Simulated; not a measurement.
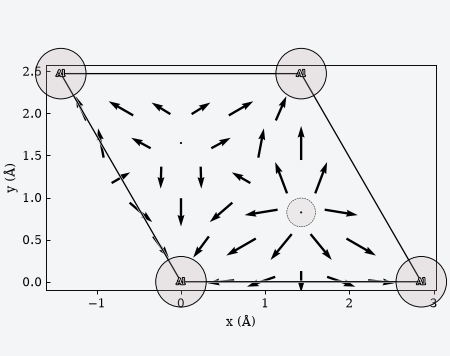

Cl on an Al(001) slab cut from the P6_3/mmc phase, its upper half relaxed before the scan (36 atoms of substrate and one adsorbate in a 2 × 2 cell). Cl is moved over the surface cell; relaxed at each place: the height of the adsorbate's atoms; substrate rigid; the origin of the map has the adsorbate above Al33. Places are given modulo a cell vector. The map is drawn in real space over the plane of the surface. The scan uses a 6 × 6 grid; 10 points were computed and 26 follow by symmetry. Places are given in fractions of the 1 × 1 surface cell. Method: DFT PBE, scalar-relativistic, plane waves, PAW. Settings: cutoff 420 eV, k-mesh 6×6×1, gaussian smearing 0.1 eV, no spin polarisation.

Drawn: arrows along the force (downhill), their lengths compressed, labelled circles for the atoms of the top layer and small ones for the second layer, the outline of one cell of the plane.

Q: The arrows alone are given. Where is the energy lowest?

A: The arrows converge at the top site over a surface Al atom, (0/6, 0/6) of the cell vectors (read from the interpolated surface).

The energy map of the same scan:

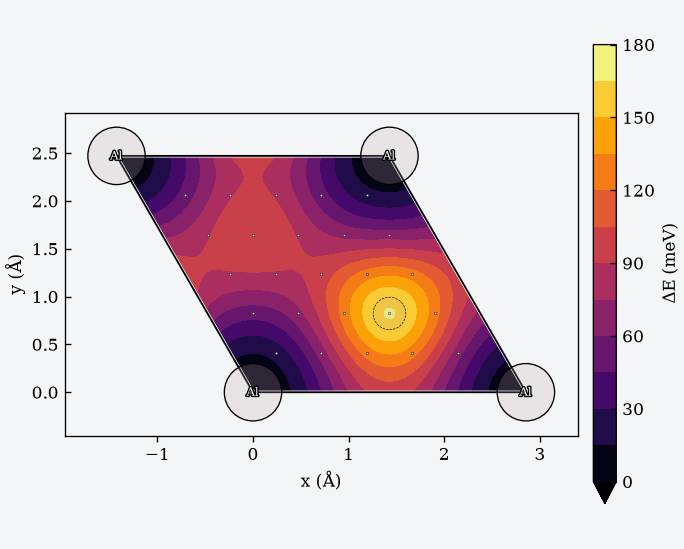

Energies are in meV, from the lowest grid point; between grid points the surface is interpolated.

PAW datasets: the set soft_1.

The run behind this (37 atoms in its input) took 6.9 min on 4 threads of AMD EPYC 9R45 (Zen 5). The command was `dft run input.yaml --threads 4 --pin off --max-ram 12288MiB --backend cpu --events-out ev --progress --plain --runs-dir out`. The host was shared with other jobs. The program was a development build.
